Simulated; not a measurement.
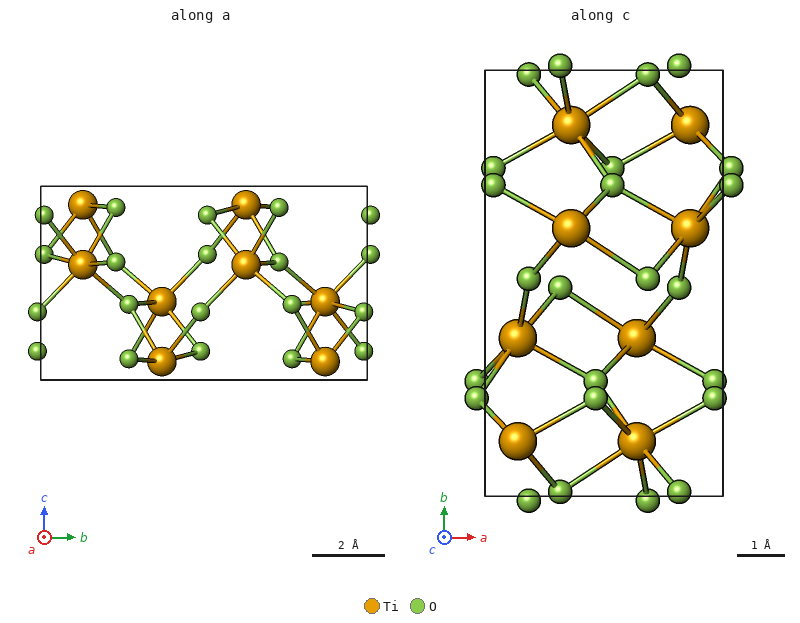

Figure: ball-and-stick view along the a axis and along the c axis. The wireframe shows the conventional unit cell.

TiO₂, space group Pbca (No. 61), a = 5.12 Å, b = 9.17 Å, c = 5.44 Å, α = 90.00°, β = 90.00°, γ = 90.00°.

Run with DFT PBEsol, scalar-relativistic, plane waves, PAW and these settings: a basis cut at 420 eV, a 6×4×6 sampling of the Brillouin zone, Gaussian smearing of 0.02 eV, no spin polarisation.

> What is the band gap, if any?

A semiconductor at this level, with a gap of 2.34 eV on the k-mesh (the true edges may lie between mesh points, so the gap can be somewhat smaller).

Provenance: a structure as deposited in the Crystallography Open Database. This is the structure after a relaxation with DFT PBEsol, scalar-relativistic, plane waves, PAW.

Cost: the PBEsol cell relaxation behind this (24 atoms in its input) took 11 min on 4 threads of Intel Xeon at 2.5 GHz (Skylake/Cascade Lake), with a peak memory of 1.8 GiB. The host was shared, so the time is rough. The program was a development build.
